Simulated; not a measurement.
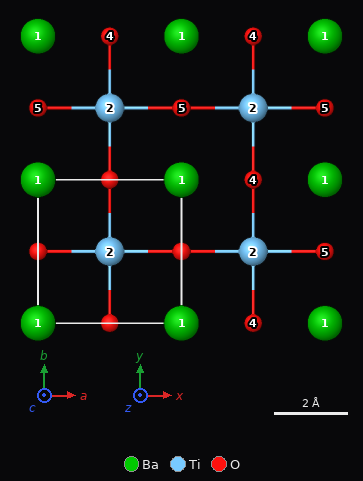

Energy scan for solid BaTiO₃ (P4mm), in which the cell is strained equally along x and y, with the atoms kept at their fractional coordinates. x, y and z are the Cartesian axes of the input. The picture shows the reference cell. The picture is a ball-and-stick view of the cell of the calculation, repeated 2 × 2 × 1 with one cell outlined, seen along the c axis.

The calculation used an electronic-structure code, DFT r2SCAN, scalar-relativistic, plane waves, PAW. Set-up: plane-wave cutoff 500 eV; k-point mesh 8 × 8 × 8; occupations gaussian; smearing width 0.05 eV; no spin polarisation. Energies (free energies at the smearing named) are counted from the relaxed crystal.

Input
```yaml
crystal:
  lattice:
    - [3.9723167996, 0.0, 0.0]
    - [0.0, 3.9723167996, 0.0]
    - [0.0, 0.0, 4.1123825565]
  atoms:
    - { symbol: Ba, position: [0.0, 0.0, 0.9926109048] }
    - { symbol: Ti, position: [0.5, 0.5, 0.4745255192] }
    - { symbol: O, position: [0.5, 0.5, 0.0315737038] }
    - { symbol: O, position: [0.5, 0.0, 0.5146449361] }
    - { symbol: O, position: [0.0, 0.5, 0.5146449361] }
basis:
  ecutwfc: 500
kpoints:
  mp_grid: { grid: [8, 8, 8] }
hamiltonian:
  xc: r2scan
scf:
  occupations: { method: gaussian, width: 0.05 }
output:
  forces: true
  stress: true
  eigenvalues: true
  write_density: true
  write_potential: true
  elf: true
  volumetric_format: npy
```

Command:
```bash
dft run input.yaml --threads 1 --pin off --max-ram 2560MiB --backend cpu --events-out ev --progress --plain --runs-dir out
```

### Predict the energy profile (the strain: −0.020, −0.015, −0.010, 0.000, 0.005, 0.010, 0.015, 0.020).

```tsv
strain	energy change (meV/atom)
−0.020	14.5
−0.015	8.0
−0.010	3.5
0.000	0.0
0.005	0.8
0.010	3.3
0.015	7.3
0.020	12.7
```

Of the computed points the lowest is at the strain 0.00, 0.0 meV/atom. At the ends of the scan the energy is 14.5 meV/atom (−0.02) and 12.7 meV/atom (0.02). The curvature at zero strain, (1/V) d²E/dε², is about 840 GPa; it is C₁₁ + C₂₂ + 2C₁₂ with clamped ions. The distortion keeps the space group P4mm. At the strain −0.02 the cell of the drawing goes a 3.972 → 3.893 Å, b 3.972 → 3.893 Å.

As a plot:

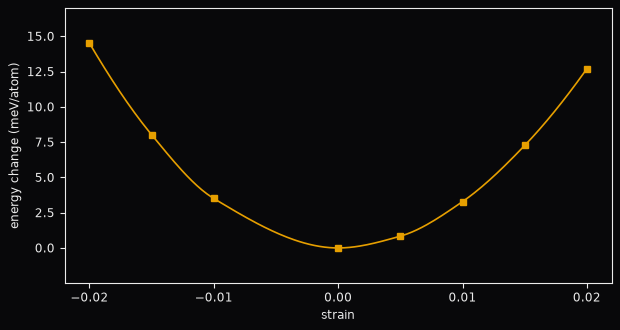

Time and hardware: 7 of the runs behind this (r2SCAN single point; inputs of 5 atoms) needed 40 to 58 s of wall time each (median 44 s), on one thread of Intel Xeon at 2.5 GHz (Skylake/Cascade Lake). The hosts were shared, so the times are rough. The program was a development build.
